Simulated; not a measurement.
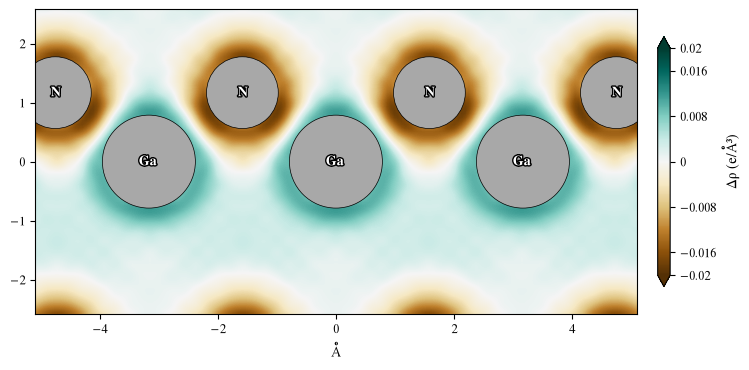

AlGaN₂. Difference of the valence pseudo-densities of two functionals at the same geometry, on the (100) plane of the calculation cell: one of PBE and r2SCAN less the other.

Space group P-4m2; a structure taken from a database or generated by program, which may or may not match a known phase.

Both computed with an electronic-structure code (plane waves, PAW), on the same k-point mesh. Grey discs cover the atomic cores.

```
Al Ga N
1.0
     3.16830    0.00000    0.00000
     0.00000    3.16830    0.00000
     0.00000    0.00000    4.46303
Al Ga N
1 1 2
Direct
  0.50000 0.50000 0.50000
  0.00000 0.00000 0.00000
  0.50000 0.00000 0.73827
  0.00000 0.50000 0.26173
```

> Which was subtracted from which, and what does the map show?

It is PBE less r2SCAN. Against r2SCAN, PBE gives more density around Ga (+0.007 e/Å³ on average at 1.0 Å from the nucleus) and less density around N (−0.013 e/Å³ on average at 0.8 Å from the nucleus).

Wall times with 4 atoms in the input: PBE single point, 37 s; r2SCAN single point, 52 s. They ran on one thread of Intel Xeon 6975P-C (Granite Rapids). The times give a sense of scale, and aren't a controlled comparison. The hosts were shared, so the times are rough. The program was a development build.
